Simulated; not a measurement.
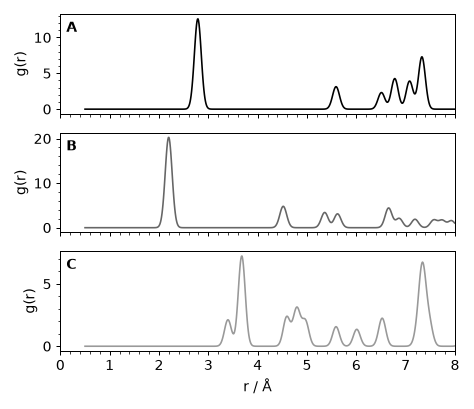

Partial pair correlation functions g(r) computed from the static structure of BeBr2, each distance broadened by a Gaussian of σ = 0.07 Å. Structure used: the end point of a relaxation with DFT, PAW plane waves, pbe.

```cif
data_structure
_symmetry_space_group_name_H-M 'Ibam'
_symmetry_Int_Tables_number 72
_cell_length_a 6.5105
_cell_length_b 11.8897
_cell_length_c 5.5876
_cell_angle_alpha 90.000
_cell_angle_beta 90.000
_cell_angle_gamma 90.000
_cell_volume 432.52
loop_
_atom_site_label
_atom_site_type_symbol
_atom_site_symmetry_multiplicity
_atom_site_Wyckoff_symbol
_atom_site_fract_x
_atom_site_fract_y
_atom_site_fract_z
_atom_site_occupancy
Br1 Br 8 j 0.18448 0.10100 0.50000 1
Be1 Be 4 a 0.00000 0.00000 0.75000 1
```

Question: The panels are unlabelled. Name the pair for each.

Answer: panel A is Be–Be (first distance 2.79 Å); panel B is Br–Be (first distance 2.20 Å); panel C is Br–Br (first distance 3.40 Å).

Question: Tabulate the first and second shells, merging distances less than 0.12 Å apart and averaging over sites.

Answer:
| pair | first shell (Å) | neighbours in it | second shell (Å) | neighbours in the second |
| --- | --- | --- | --- | --- |
| Be–Be | 2.79 | 2 Be per Be | 5.59 | 2 |
| Br–Be | 2.20 | 2 Be per Br | 4.52 | 2 |
| Br–Br | 3.40 | 1 Br per Br | 3.68 | 4 |

The run behind this (6 atoms in its input) took 62 s of wall time on 2 threads of Arm Neoverse V2, with a peak memory of 0.56 GiB. The command was `dft run input.yaml --threads 2 --pin off --max-ram 3584MiB --backend cpu --events-out ev --progress --plain --runs-dir out`. The host was shared with other jobs. The program was a development build.
